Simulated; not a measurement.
# Run report: TlIn13Se14 (charge −1), geometry relaxation (part 3 of 3)

The same run, continued: TlIn13Se14 (defect cell, 28 atoms in the cell, total charge −1); DFT PBE+D3(BJ), scalar-relativistic, plane waves, PAW, spin-polarised; cutoff 420 eV, 2×2×2 k-mesh, Gaussian smearing of 0.02 eV, collinear spins. The structure derives from an entry of the Crystallography Open Database. It belongs to a series of runs on one base structure; here: Tl on a In site (a), charge -1, atoms relaxed at the host's cell.

### Output, continued
```
  k-point 3 ↓: bands = ["-40.1918", "-40.1914", "-40.1914", "-40.1913", "-40.1910", "-40.1910", "-40.1805", "-40.1805", "-40.1643", "-40.1640", "-40.1639", "-40.1604", "-40.1603", "-40.1601", "-40.1515", "-40.1513", "-40.1512", "-40.1511", "-40.1511", "-40.1402", "-40.1316", "-40.1311", "-40.1310", "-40.1305", "-40.1302", "-40.1298", "-40.1066", "-40.1060", "-40.1055", "-40.1012", "-40.1012", "-40.1010", "-40.1009", "-40.1000", "-40.0996", "-40.0992", "-40.0992", "-40.0989", "-40.0934", "-40.0925",
      "-40.0921", "-40.0767", "-40.0764", "-40.0764", "-40.0761", "-40.0756", "-40.0695", "-40.0692", "-40.0688", "-40.0637", "-40.0631", "-40.0626", "-40.0488", "-40.0486", "-40.0384", "-39.9060", "-39.9052", "-39.9045", "-39.9027", "-39.9019", "-39.9012", "-39.8644", "-39.8636", "-39.8627", "-39.8536", "-39.8525", "-39.8517", "-39.8468", "-39.8458", "-39.8449", "-7.6384", "-7.6264", "-7.5992", "-7.5862", "-7.5282", "-7.5246", "-7.5156", "-7.5128", "-7.5034", "-7.4775",
      "-7.4705", "-7.4665", "-7.4637", "-7.4623", "-7.4560", "-7.4386", "-7.4071", "-7.3886", "-7.3563", "-7.3517", "-7.3479", "-7.3415", "-7.3409", "-7.3388", "-7.3017", "-7.2748", "-7.2691", "-7.2620", "-7.2596", "-7.2570", "-7.2524", "-7.2503", "-7.2372", "-7.2292", "-7.2267", "-7.2221", "-7.2130", "-7.2009", "-7.1878", "-7.1755", "-7.1656", "-7.1578", "-7.1302", "-7.1209", "-7.1170", "-7.1072", "-7.1047", "-7.1013", "-7.0928", "-7.0805",
      "-7.0758", "-7.0698", "-7.0694", "-7.0623", "-6.9902", "-6.9735", "-6.9565", "-6.9492", "-6.9258", "-6.9151", "-6.9035", "-6.9009", "-6.8773", "-6.8382", "-6.8376", "-5.8501", "-5.7451", "-5.5288", "-5.4209", "-5.3516", "-5.2339", "-5.0812", "-5.0102", "-4.9397", "-4.8639", "-4.8108", "-4.7810", "-4.7552", "-4.7094", "-3.4685", "-3.4529", "-3.4522", "-3.3610", "-3.3488", "0.9481", "1.0250", "1.1300", "1.1489", "1.2048", "1.3052",
      "1.3754", "1.7070", "1.7817", "1.9737", "2.2988", "2.5154", "3.0394", "3.2094", "3.5986", "3.6621", "3.6986", "3.7490", "3.9159", "3.9679", "4.2228", "4.3166", "4.4462", "4.5208", "4.7688", "4.8051", "4.8400", "4.8877", "4.9136", "4.9357", "4.9892", "5.1219", "5.1966", "5.2839", "5.3376", "5.3883", "5.4535", "5.5215", "5.5693", "5.6137", "5.6580", "5.7159", "5.8451", "5.8835", "5.9832", "6.1849",
      "6.3517", "6.4596", "6.9966", "8.3513", "8.8205", "8.9940", "9.0399", "9.0884", "9.2052", "9.2510", "9.3199", "9.3725", "9.4759", "9.5386", "9.6342", "10.1145", "10.2220", "10.4510", "10.7555", "10.8236", "10.8857", "11.0012", "11.1321", "11.1958", "11.2366", "11.4483", "11.4720", "11.5447", "11.5697", "11.6851", "11.7076", "11.7544", "11.7895", "11.8673", "11.8880", "12.0203", "12.1790", "12.4003", "12.6407", "13.0256",
      "13.1314", "13.1798", "13.4301", "13.6206", "13.6667"]
--- Relaxed structure (7 steps of the walk, 6 accepted, 0 SCFs on fresh bases) ---
  F+E_penalty+E_count = -160796.89833976 eV   max|allowed force component| = 6.262e-3 eV/Å
  atoms:
    - { symbol: Tl, position: [-0.002463227933897496, -0.004540536507660046, -0.0017310678625068537] }
    - { symbol: In, position: [0.2912610561397846, 0.5734906691053057, 0.13466184256088146] }
    - { symbol: In, position: [0.5752687768507302, 0.13367289816881134, 0.29049124754841604] }
    - { symbol: In, position: [0.858193744631138, 0.7157035946773199, 0.42695587426718373] }
    - { symbol: In, position: [0.135602069732825, 0.28947751880722217, 0.574823927258025] }
    - { symbol: In, position: [0.4277908183924579, 0.8566321243111461, 0.7166791350234359] }
    - { symbol: In, position: [0.7177326110720357, 0.42582716356716854, 0.8575671677968981] }
    - { symbol: In, position: [0.11675008863516238, 0.11586227104836125, 0.11481018407631123] }
    - { symbol: In, position: [0.4009808893253838, 0.6852333772722059, 0.24989748910402343] }
    - { symbol: In, position: [0.6869456792688339, 0.24937154081695334, 0.3997974830328648] }
    - { symbol: In, position: [0.9707862767290273, 0.8278866451364293, 0.5388249954736617] }
    - { symbol: In, position: [0.2512101279153609, 0.3995385861349867, 0.6858354174681407] }
    - { symbol: In, position: [0.5401232158141962, 0.9692088149071737, 0.8283354256051767] }
    - { symbol: In, position: [0.8296103023548257, 0.5385269030415126, 0.969613943985959] }
    - { symbol: Se, position: [0.6181910910336941, 0.6162701267697683, 0.6175796527844579] }
    - { symbol: Se, position: [0.890005331406054, 0.20076786899585086, 0.73883465224638] }
    - { symbol: Se, position: [0.20314332313290956, 0.7373790190043996, 0.8886557721111549] }
    - { symbol: Se, position: [0.4779194471624419, 0.3239845589928828, 0.0485490620031348] }
    - { symbol: Se, position: [0.7382045710954539, 0.8874431014334354, 0.20274971779442497] }
    - { symbol: Se, position: [0.04947636665238608, 0.4759152214877948, 0.3251673424954581] }
    - { symbol: Se, position: [0.32566315663494855, 0.047766764289811664, 0.4770932409586755] }
    - { symbol: Se, position: [0.8311054515090915, 0.829524502334528, 0.8298249526833203] }
    - { symbol: Se, position: [0.11861131423643756, 0.41213132337423686, 0.971565808417223] }
    - { symbol: Se, position: [0.41282586381392544, 0.9712046992223059, 0.11736264919569694] }
    - { symbol: Se, position: [0.688857300748221, 0.5394912184235096, 0.26041662578995334] }
    - { symbol: Se, position: [0.9729710611360438, 0.11682787855739124, 0.411475978081389] }
    - { symbol: Se, position: [0.2615495651431579, 0.6874260758900244, 0.5399166609093631] }
    - { symbol: Se, position: [0.5413702254673711, 0.25988660093712596, 0.6877035652908964] }
--- Löwdin populations: 28 sites ---
  site symbol       q [e]    m [muB]
     0     Tl     13.0237     0.1848
     1     In     12.7989     0.0066
     2     In     12.7992     0.0067
     3     In     12.8012     0.0114
     4     In     12.7990     0.0071
     5     In     12.8011     0.0118
     6     In     12.8008     0.0114
     7     In     12.8334     0.1960
     8     In     12.7994     0.0028
     9     In     12.7994     0.0029
    10     In     12.7995     0.0052
    11     In     12.7995     0.0029
    12     In     12.7998     0.0055
    13     In     12.7998     0.0052
    14     Se     16.2036     0.0048
    15     Se     16.2033     0.0856
    16     Se     16.2031     0.0893
    17     Se     16.2082     0.0052
    18     Se     16.2031     0.0921
    19     Se     16.2085     0.0056
    20     Se     16.2080     0.0054
    21     Se     16.1942     0.0031
    22     Se     16.1943     0.0753
    23     Se     16.1948     0.0724
    24     Se     16.1938     0.0028
    25     Se     16.1950     0.0708
    26     Se     16.1937     0.0028
    27     Se     16.1939     0.0029
  spilling = 0.001837 (of n_electrons = 407.000000)
```

### File populations.tsv
```
# site	symbol	l	j	q_up	q_dn
# orbitals = lowdin
# n_electrons = 407.000000
# spilling = 0.001837
0	Tl	0_6S	-	0.886358	0.717334
0	Tl	1_6P	-	0.729724	0.714393
0	Tl	2_5D	-	4.988135	4.987726
1	In	0_5S	-	0.568630	0.566758
1	In	1_5P	-	0.841081	0.836402
1	In	2_4D	-	4.993066	4.992973
2	In	0_5S	-	0.568646	0.566795
2	In	1_5P	-	0.841239	0.836475
2	In	2_4D	-	4.993061	4.992963
3	In	0_5S	-	0.568683	0.565262
3	In	1_5P	-	0.844634	0.836734
3	In	2_4D	-	4.992995	4.992897
4	In	0_5S	-	0.568741	0.566880
4	In	1_5P	-	0.841259	0.836109
4	In	2_4D	-	4.993071	4.992972
5	In	0_5S	-	0.568728	0.565345
5	In	1_5P	-	0.844748	0.836429
5	In	2_4D	-	4.992999	4.992896
6	In	0_5S	-	0.568631	0.565275
6	In	1_5P	-	0.844489	0.836541
6	In	2_4D	-	4.993004	4.992905
7	In	0_5S	-	0.740219	0.572140
7	In	1_5P	-	0.780191	0.751957
7	In	2_4D	-	4.994308	4.994601
8	In	0_5S	-	0.576695	0.574871
8	In	1_5P	-	0.831161	0.830248
8	In	2_4D	-	4.993240	4.993181
9	In	0_5S	-	0.576609	0.574774
9	In	1_5P	-	0.831288	0.830276
9	In	2_4D	-	4.993241	4.993183
10	In	0_5S	-	0.577183	0.573914
10	In	1_5P	-	0.831898	0.830023
10	In	2_4D	-	4.993262	4.993209
11	In	0_5S	-	0.576573	0.574720
11	In	1_5P	-	0.831369	0.830423
11	In	2_4D	-	4.993240	4.993180
12	In	0_5S	-	0.577100	0.573738
12	In	1_5P	-	0.832277	0.830240
12	In	2_4D	-	4.993255	4.993201
13	In	0_5S	-	0.577137	0.573876
13	In	1_5P	-	0.832138	0.830230
13	In	2_4D	-	4.993257	4.993202
14	Se	0_4S	-	0.879105	0.877581
14	Se	1_4P	-	2.225270	2.222002
14	Se	2_3D	-	4.999811	4.999811
15	Se	0_4S	-	0.889811	0.885004
15	Se	1_4P	-	2.254894	2.174094
15	Se	2_3D	-	4.999770	4.999771
16	Se	0_4S	-	0.890160	0.885081
16	Se	1_4P	-	2.256250	2.172029
16	Se	2_3D	-	4.999767	4.999768
17	Se	0_4S	-	0.879309	0.877897
17	Se	1_4P	-	2.227568	2.223803
17	Se	2_3D	-	4.999814	4.999814
18	Se	0_4S	-	0.890369	0.885277
18	Se	1_4P	-	2.257459	2.170460
18	Se	2_3D	-	4.999766	4.999766
19	Se	0_4S	-	0.879408	0.877932
19	Se	1_4P	-	2.227793	2.223700
19	Se	2_3D	-	4.999816	4.999815
20	Se	0_4S	-	0.879338	0.877892
20	Se	1_4P	-	2.227545	2.223634
20	Se	2_3D	-	4.999812	4.999811
21	Se	0_4S	-	0.879060	0.878682
21	Se	1_4P	-	2.219670	2.216991
21	Se	2_3D	-	4.999884	4.999883
22	Se	0_4S	-	0.884348	0.882185
22	Se	1_4P	-	2.250625	2.177505
22	Se	2_3D	-	4.999814	4.999813
23	Se	0_4S	-	0.884100	0.882013
23	Se	1_4P	-	2.249661	2.179344
23	Se	2_3D	-	4.999823	4.999822
24	Se	0_4S	-	0.879488	0.878784
24	Se	1_4P	-	2.218964	2.216825
24	Se	2_3D	-	4.999860	4.999859
25	Se	0_4S	-	0.883978	0.881995
25	Se	1_4P	-	2.249106	2.180310
25	Se	2_3D	-	4.999829	4.999829
26	Se	0_4S	-	0.879425	0.878755
26	Se	1_4P	-	2.218993	2.216843
26	Se	2_3D	-	4.999857	4.999857
27	Se	0_4S	-	0.879443	0.878790
27	Se	1_4P	-	2.219072	2.216869
27	Se	2_3D	-	4.999860	4.999860
```

### Trajectory as extended XYZ (Å, eV, eV/Å), 4 of the 7 frames kept, from step=1 to step=7
```
28
Lattice="-6.0546 1.1652 8.3033 2.0182 -5.8260 8.3033 4.0364 4.6608 8.3033" Properties=species:S:1:pos:R:3:forces:R:3 step=1 energy=-160796.77369
Tl   -0.0113    0.0328    0.1933    0.0012  -0.0886   0.2156
In   -0.0182   -2.3394    8.2771   -0.0066  -0.0022  -0.0051
In   -2.0290    1.1881    8.2765    0.0005   0.0122   0.0030
In   -2.0171   -1.1719   16.5733    0.0135  -0.0102   0.0009
In    2.0313    1.1653    8.2767   -0.0306  -0.0201   0.0405
In    2.0193   -1.1491   16.5728    0.0354   0.0288  -0.0205
In   -0.0180    2.3351   16.5727   -0.1040   0.0508  -0.0537
In   -0.0199   -0.0028    3.0390    0.1061   0.0439  -0.2275
In   -0.0069   -2.3115   11.0714   -0.0018  -0.0452   0.0395
In   -2.0111    1.1631   11.0710   -0.0520   0.0342   0.0398
In   -2.0234   -1.1395   19.3705    0.0077  -0.0559   0.0364
In    2.0000    1.1604   11.0712    0.0360   0.0150   0.0291
In    1.9931   -1.1715   19.3698    0.0278   0.0263   0.0348
In    0.0129    2.3229   19.3698   -0.0400   0.0134   0.0328
Se   -0.0058    0.0046   15.2947   -0.0033   0.0037   0.0132
Se   -2.0505    3.5033   15.3208    0.1952  -0.1801  -0.0911
Se    4.0274    0.0160   15.3085   -0.2494   0.0641  -0.1335
Se   -2.0273   -1.1498    7.0088   -0.0010   0.0137  -0.0199
Se   -2.0185   -3.4912   15.3182    0.1849   0.1457  -0.1635
Se    2.0057   -1.1698    7.0089   -0.0167  -0.0044  -0.0162
Se    0.0062    2.3333    7.0090   -0.0076  -0.0103  -0.0139
Se   -0.0057    0.0041   20.6745    0.0016   0.0010  -0.0036
Se    4.0344    2.2664   12.4066    0.0048  -0.2916   0.1045
Se   -0.0663   -4.6265   12.4065   -0.2736   0.1462   0.1183
Se   -2.0262   -1.1575   12.3682    0.0105   0.0038  -0.0045
Se   -3.9859    2.3715   12.4070    0.1691   0.1080   0.0504
Se    2.0105   -1.1648   12.3690   -0.0122   0.0022  -0.0051
Se   -0.0020    2.3345   12.3681    0.0046  -0.0044  -0.0010
28
Lattice="-6.0546 1.1652 8.3033 2.0182 -5.8260 8.3033 4.0364 4.6608 8.3033" Properties=species:S:1:pos:R:3:forces:R:3 step=3 energy=-160796.81550 accepted=F
Tl   -0.0021   -0.0032   -0.0266    0.0025   0.0567  -0.2658
In   -0.0442   -2.4489    8.2891   -0.0155   0.0165  -0.0156
In   -2.0904    1.2887    8.2755   -0.0073  -0.0428  -0.0108
In   -2.0624   -1.2082   16.6164    0.0117  -0.0190  -0.0310
In    2.1297    1.1729    8.2929    0.0155   0.0345  -0.0537
In    2.0826   -1.1493   16.6120   -0.0395  -0.0151   0.0039
In   -0.0614    2.3892   16.6039    0.1364  -0.0561   0.0571
In    0.0043    0.0017    2.9456   -0.0424  -0.0180   0.2284
In   -0.0757   -2.4113   11.0936    0.0273   0.0482  -0.0410
In   -2.0888    1.2582   11.0801    0.0717  -0.0286  -0.0517
In   -2.0565   -1.1884   19.4187   -0.0538   0.0005  -0.0489
In    2.1373    1.1757   11.0977   -0.0781  -0.0192  -0.0072
In    2.0490   -1.1679   19.4137    0.0419  -0.0511  -0.0503
In   -0.0281    2.3672   19.4068    0.0123   0.0525  -0.0503
Se   -0.0102   -0.0017   15.4498    0.0100   0.0335  -0.0692
Se   -1.9728    3.3307   15.1084   -0.1412   0.0414   0.1679
Se    3.8545    0.0446   15.0948    0.0832   0.0237   0.2635
Se   -2.0118   -1.1077    7.1112   -0.1194   0.0102  -0.0325
Se   -1.8984   -3.3487   15.0977   -0.0361  -0.0658   0.2637
Se    1.9565   -1.1801    7.0699    0.0567  -0.0686   0.0550
Se    0.0498    2.3111    7.0779    0.0299   0.0531   0.0358
Se   -0.0068    0.0034   20.6288   -0.0129  -0.0059   0.0588
Se    4.0755    2.2439   12.5631   -0.0979   0.1323  -0.1893
Se   -0.1005   -4.6353   12.5357    0.1447  -0.0513  -0.1241
Se   -2.0323   -1.0855   12.3334   -0.0100  -0.0964  -0.0266
Se   -3.9773    2.4089   12.5401   -0.0916  -0.0845  -0.1129
Se    1.9327   -1.1848   12.3284    0.1290   0.0074   0.0201
Se    0.0458    2.2808   12.3148   -0.0273   0.1119   0.0269
28
Lattice="-6.0546 1.1652 8.3033 2.0182 -5.8260 8.3033 4.0364 4.6608 8.3033" Properties=species:S:1:pos:R:3:forces:R:3 step=5 energy=-160796.89606
Tl    0.0024    0.0179   -0.0317   -0.0045  -0.0047   0.0122
In   -0.0602   -2.3812    8.2922   -0.0035   0.0012   0.0111
In   -2.0466    1.2444    8.2926    0.0020   0.0014   0.0085
In   -2.0280   -1.1823   16.6062    0.0022  -0.0011   0.0014
In    2.0834    1.1537    8.2973    0.0032   0.0014   0.0054
In    2.0306   -1.1524   16.6099    0.0028   0.0013  -0.0023
In   -0.0271    2.3535   16.6089   -0.0005  -0.0034   0.0018
In   -0.0081   -0.0002    2.9330   -0.0021  -0.0028  -0.1247
In   -0.0330   -2.3593   11.0901    0.0006  -0.0043  -0.0144
In   -2.0425    1.2096   11.0905   -0.0043   0.0005  -0.0127
In   -2.0318   -1.1799   19.4030    0.0023  -0.0044  -0.0050
In    2.0510    1.1634   11.0940    0.0034   0.0048  -0.0110
In    2.0283   -1.1580   19.4051    0.0041   0.0032  -0.0029
In   -0.0202    2.3489   19.4048   -0.0067   0.0017  -0.0036
Se   -0.0067    0.0085   15.3697   -0.0010   0.0001   0.0107
Se   -2.0019    3.3295   15.1960   -0.0045  -0.0003   0.0070
Se    3.8596    0.0692   15.1914    0.0037   0.0074   0.0049
Se   -2.0411   -1.1076    7.0586   -0.0036  -0.0028  -0.0022
Se   -1.8741   -3.3727   15.1806    0.0026  -0.0011   0.0082
Se    1.9730   -1.1974    7.0599    0.0061  -0.0013  -0.0047
Se    0.0461    2.3227    7.0584   -0.0015   0.0057  -0.0001
Se   -0.0081    0.0040   20.6713   -0.0017  -0.0001   0.0105
Se    4.0349    2.2601   12.4752    0.0083  -0.0508   0.0289
Se   -0.0724   -4.6264   12.4701   -0.0442   0.0196   0.0269
Se   -2.0289   -1.1282   12.3568   -0.0045   0.0031   0.0074
Se   -3.9868    2.3755   12.4714    0.0402   0.0296   0.0250
Se    1.9854   -1.1814   12.3580   -0.0022  -0.0053   0.0085
Se    0.0203    2.3222   12.3604    0.0031   0.0011   0.0051
28
Lattice="-6.0546 1.1652 8.3033 2.0182 -5.8260 8.3033 4.0364 4.6608 8.3033" Properties=species:S:1:pos:R:3:forces:R:3 step=7 energy=-160796.89834
Tl   -0.0012    0.0155   -0.0725   -0.0006  -0.0014  -0.0020
In   -0.0625   -2.3742    8.2985   -0.0017  -0.0018   0.0007
In   -2.0407    1.2455    8.2986   -0.0008   0.0017  -0.0001
In   -2.0282   -1.1798   16.6137    0.0005  -0.0008   0.0002
In    2.0834    1.1507    8.3025    0.0021  -0.0008  -0.0008
In    2.0316   -1.1520   16.6158    0.0007   0.0010   0.0003
In   -0.0247    2.3524   16.6160   -0.0011   0.0008   0.0001
In   -0.0096   -0.0039    2.8848    0.0001   0.0001  -0.0058
In   -0.0362   -2.3602   11.0942    0.0005   0.0000  -0.0008
In   -2.0422    1.2110   11.0942    0.0002   0.0000  -0.0004
In   -2.0320   -1.1808   19.4090    0.0003   0.0003  -0.0004
In    2.0537    1.1615   11.0981   -0.0004   0.0004   0.0001
In    2.0293   -1.1566   19.4104   -0.0004   0.0000  -0.0001
In   -0.0224    2.3484   19.4111    0.0003  -0.0004  -0.0006
Se   -0.0063    0.0083   15.3781   -0.0004  -0.0003   0.0003
Se   -2.0012    3.3109   15.1918   -0.0022   0.0057   0.0027
Se    3.8452    0.0826   15.1883    0.0063  -0.0013   0.0012
Se   -2.0438   -1.1044    7.0616   -0.0002   0.0004  -0.0004
Se   -1.8601   -3.3651   15.1818   -0.0033  -0.0046   0.0016
Se    1.9734   -1.1995    7.0625   -0.0010   0.0000  -0.0004
Se    0.0504    2.3248    7.0622    0.0003  -0.0005  -0.0005
Se   -0.0084    0.0032   20.6791    0.0001   0.0000  -0.0015
Se    4.0352    2.2654   12.4742   -0.0002   0.0001   0.0010
Se   -0.0657   -4.6302   12.4666   -0.0010   0.0006   0.0014
Se   -2.0308   -1.1267   12.3617    0.0006  -0.0002   0.0008
Se   -3.9943    2.3709   12.4656    0.0009   0.0003   0.0015
Se    1.9831   -1.1838   12.3628    0.0004   0.0012   0.0011
Se    0.0226    2.3220   12.3633    0.0001  -0.0008   0.0008
```

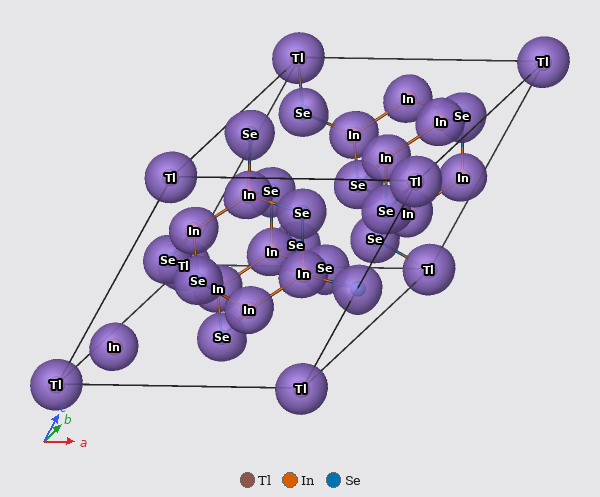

Isosurface of the valence electron density at 0.5 e/Å³ (purple), seen at an oblique angle. Sticks mark near contacts. The outline is the calculation cell. At this value the density breaks into separate islands; it holds about 80 % of the electrons treated as valence (semicore included). It is pinched off along the In–Se (2.62 Å), In–In (2.79 Å), Tl–Se (2.86 Å) and In–Se (2.66 Å) contacts. On the grid the lowest density along these lines, outside the cores, is 0.41 e/Å³ (In–Se, 2.62 Å), 0.34 e/Å³ (In–In, 2.79 Å), 0.29 e/Å³ (Tl–Se, 2.86 Å) and 0.38 e/Å³ (In–Se, 2.66 Å). The plotted fields are those of the smooth pseudo-waves, so they aren't physical inside the PAW spheres.

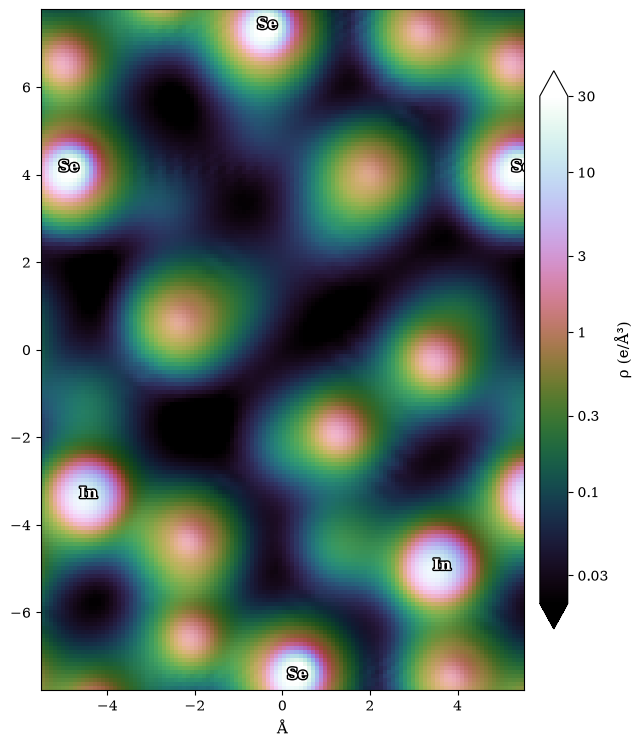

Valence electron density on the (101̄) plane of the calculation cell. Away from the nuclei the density in this plane falls to 0.009 e/Å³ at its lowest.

Cost: the PBE+D3(BJ) relaxation behind this (28 atoms in its input) took 3.1 min of wall time on 4 threads of AMD EPYC 9R45 (Zen 5), with a peak memory of 4.2 GiB. Command: `dft run input.yaml --threads 4 --pin off --max-ram 10240MiB --backend cpu --events-out ev --progress --plain --runs-dir out`. The machine was shared with other jobs. The program was a development build.
